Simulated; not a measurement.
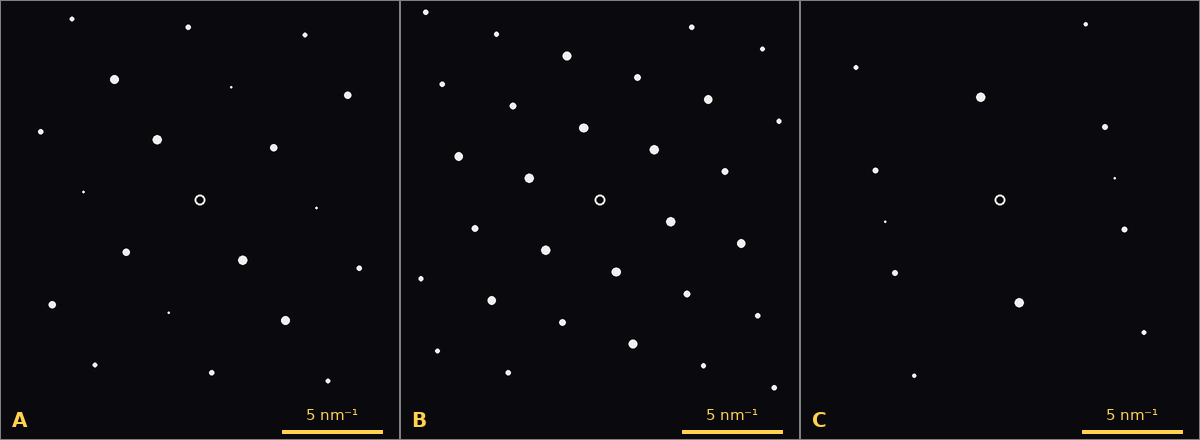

Simulated selected-area electron diffraction patterns (200 kV, kinematic approximation, thin crystal, B = 0.5 Å² for all atoms).

All three come from SrTiO₃, space group Pm-3m (No. 221), a = 3.83 Å. Structure: coordinates from a relaxation (final pressure about 20 GPa) with DFT, PAW plane waves, pbe+U.

Assign the zone axes [111], [210], [211] to A, B and C.

Answer. A is [211]: rectangular net of 0 -1 1 at d = 2.71 Å and -1 1 1 at d = 2.21 Å, at 90.0°. B is [111]: hexagonal net of -1 1 0 at d = 2.71 Å and -1 0 1 at d = 2.71 Å, at 60.0°. C is [210]: rectangular net of 0 0 1 (itself too weak to see) at d = 3.83 Å and 1 -2 0 (weak) at d = 1.71 Å, at 90.0°.

Cost: the run behind this (10 atoms in its input) took 76 s on 2 threads (processor not recorded). The program was a development build.
